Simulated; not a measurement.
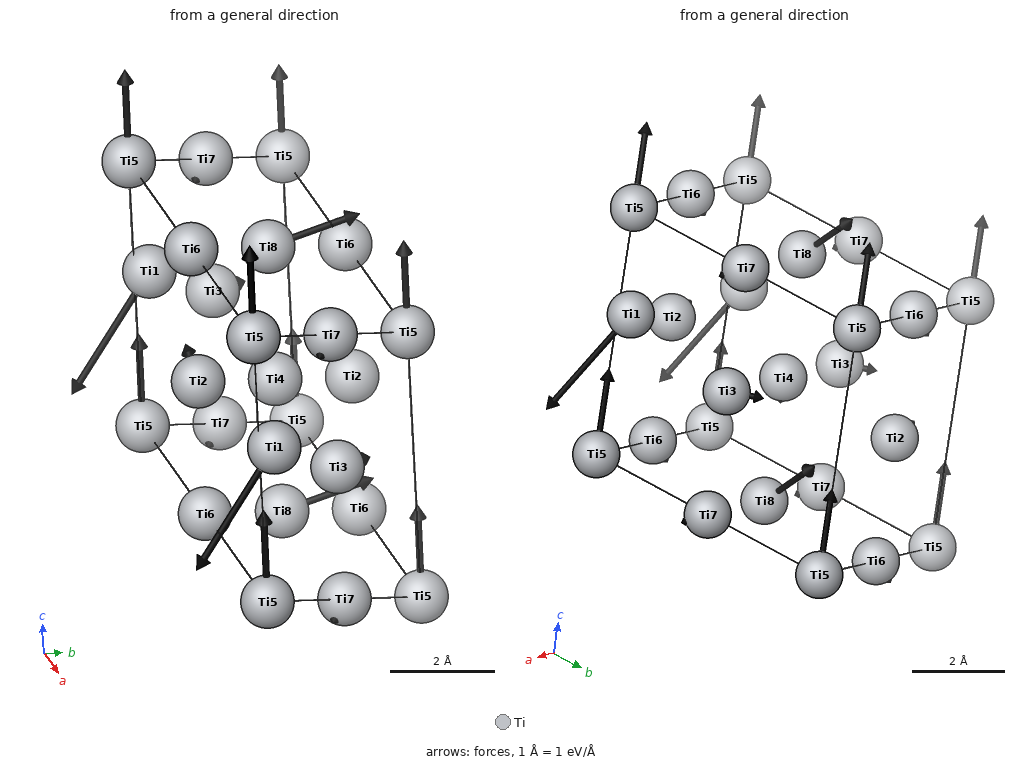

Spheres-only drawing of the structure, looking from two general directions. Lines trace the edges of the simulation cell. The arrows are the computed forces on the atoms.

System: Ti. Computational set-up: unnamed code, DFT PBEsol, scalar-relativistic, plane waves, PAW, a plane-wave cutoff of 420 eV, k-points on a 14×14×14 grid, Gaussian smearing of 0.15 eV, no spin polarisation.

Question: Is the structure at rest?

Answer: No. The atoms still feel forces of up to about 2.3 eV/Å, far above a usual threshold of 0.01 to 0.03 eV/Å.

Question: Which atom feels the largest force?

Answer: Ti1, about 2.3 eV/Å.

It derives from a measured structure from the Crystallography Open Database. The cell was then strained or its atoms displaced on purpose. A calculation with the program used it as input.

The PBEsol single point behind this (8 atoms in its input) took 3 min on 2 threads of virtual AMD Turin (Zen 5), with a peak memory of 3.5 GiB. The host was shared with other jobs. The program was a development build.
